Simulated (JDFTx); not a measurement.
# MnSe: 7 runs along one coordinate

System: MnSe (F-43m, 2 atoms in the cell).
Method: Kohn-Sham DFT of a periodic cell, PBEsol, PseudoDojo-SR-PBEsol-0.4.1-standard, spin-polarised (JDFTx 1.7.0 (patched build)).

The 7 runs differ only in the geometry, by an even scaling of the cell at fixed fractional positions. The structure derives from an entry of the Crystallography Open Database.

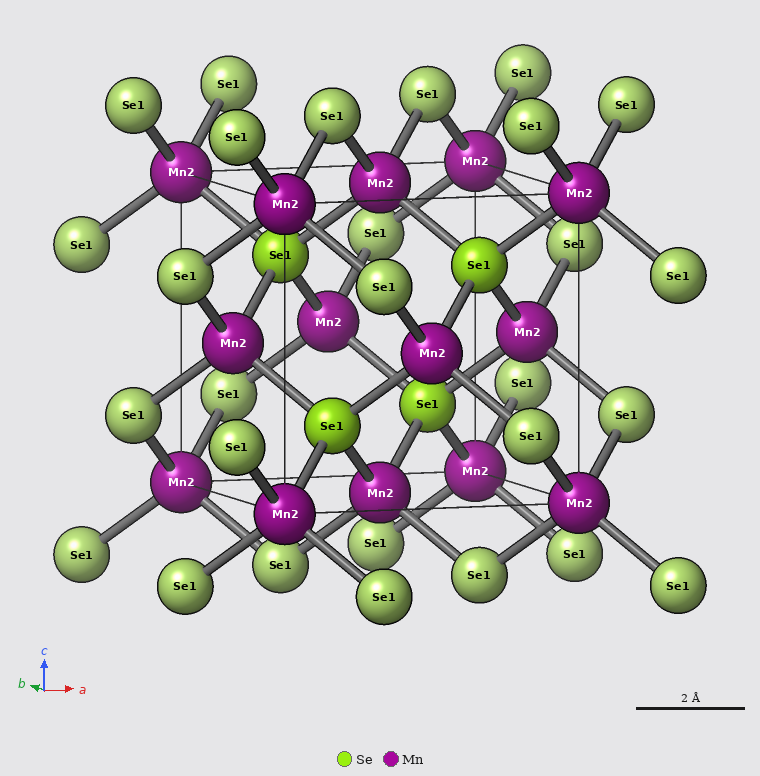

Figure 1. The structure of run 4 (ball-and-stick view of the cell 4 times as large as that of the calculation, set on its symmetry axes, seen slightly off an axis; neighbours outside the cell are drawn fainter; atoms are numbered from 1 in the order of the input). An atom can appear more than once, as a periodic image.

### Input of run 4
```
lattice \
    0.0000000000     5.4991030227     5.4991030227 \
    5.4991030227     0.0000000000     5.4991030227 \
    5.4991030227     5.4991030227     0.0000000000
coords-type Lattice
ion Se     0.7500000000     0.7500000000     0.7500000000 1
ion Mn     0.0000000000     0.0000000000     0.0000000000 1

ion-species pseudo/Se.upf
ion-species pseudo/Mn.upf
elec-cutoff 48 384
elec-ex-corr gga-PBEsol
kpoint-folding 8 8 8
elec-smearing Fermi 0.0018374661
elec-n-bands 25
spintype z-spin
initial-magnetic-moments Mn 4
elec-initial-magnetization 4 no
electronic-SCF nIterations 100 energyDiffThreshold 1e-09
electronic-minimize nIterations 30 energyDiffThreshold 1e-7
forces-output-coords Cartesian

dump-name run.$VAR
dump End Ecomponents EigStats BandEigs Kpoints Forces Stress ElecDensity Dtot
```

Command:
```bash
jdftx -c 1 -i MnSe.in -o MnSe.out
```

Run 2 differs from it as follows:
```diff
-    0.0000000000     5.4991030227     5.4991030227 \
-    5.4991030227     0.0000000000     5.4991030227 \
-    5.4991030227     5.4991030227     0.0000000000
+    0.0000000000     5.4247817090     5.4247817090 \
+    5.4247817090     0.0000000000     5.4247817090 \
+    5.4247817090     5.4247817090     0.0000000000
```

### Results, with one run withheld

| run | volume per atom (Å³) | free energy per atom, from the lowest run given (meV) | pressure (GPa) |
| --- | --- | --- | --- |
| 1 | 23.164 | 13.77 | 2.93 |
| 2 | 23.656 | ? | ? |
| 3 | 24.149 | 1.45 | 0.98 |
| 4 | 24.642 | 0.00 | −0.04 |
| 5 | 25.135 | 1.39 | −0.86 |
| 6 | 25.628 | 5.16 | −1.63 |
| 7 | 26.121 | 11.33 | −2.42 |

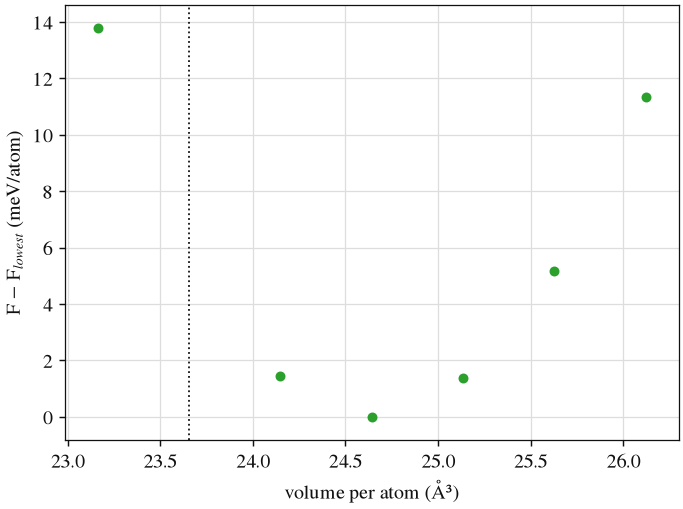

Figure 2. Free energy per atom of the runs given; the dotted line marks run 2.

Estimate the energy of run 2 from the others.

A cubic polynomial in V^(−2/3) (the Birch–Murnaghan form), fitted to the 6 runs given, misses them by at most 0.04 meV per atom. With x = V^(−2/3) − 0.11767 Å⁻², it reads F = 0.11335 − 465.61 x + 5.5777e+05 x² − 3.226e+05 x³ (meV per atom). At run 2 it gives 5.94 meV per atom, and the run itself gives 6.10. The slope of the fit gives a pressure −dF/dV of 1.99 GPa there, and the run prints 2.01 GPa. The fit has its minimum at 24.643 Å³ per atom, where V d²F/dV² gives 44.9 GPa: the bulk modulus at this level, since symmetry fixes the shape and the positions.

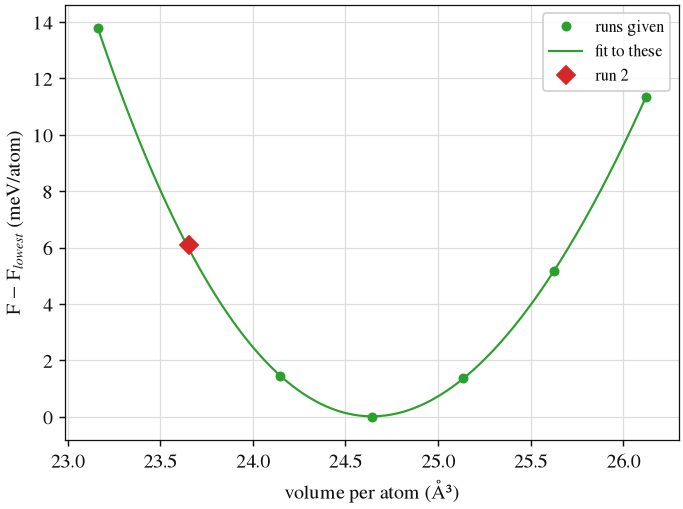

Figure 3. The fit and the withheld run.

### Some lines of the output (run 2)
```
[...]
unit cell volume = 319.284
     Etot =     -215.2646741208623666
        F =     -215.2650099882940253
	HOMO-LUMO gap: +0.001059
	Optical gap  : +0.019148 at state 5 ( [ +0.000000 +0.125000 +0.125000 ] spin 1 )
```

Timing: 7 timed runs behind this (PBEsol equation of state; inputs of 2 atoms) took 7.4 to 8.3 min of wall time each (median 8 min), on one thread of Arm Neoverse V2. The hosts were shared with other jobs.
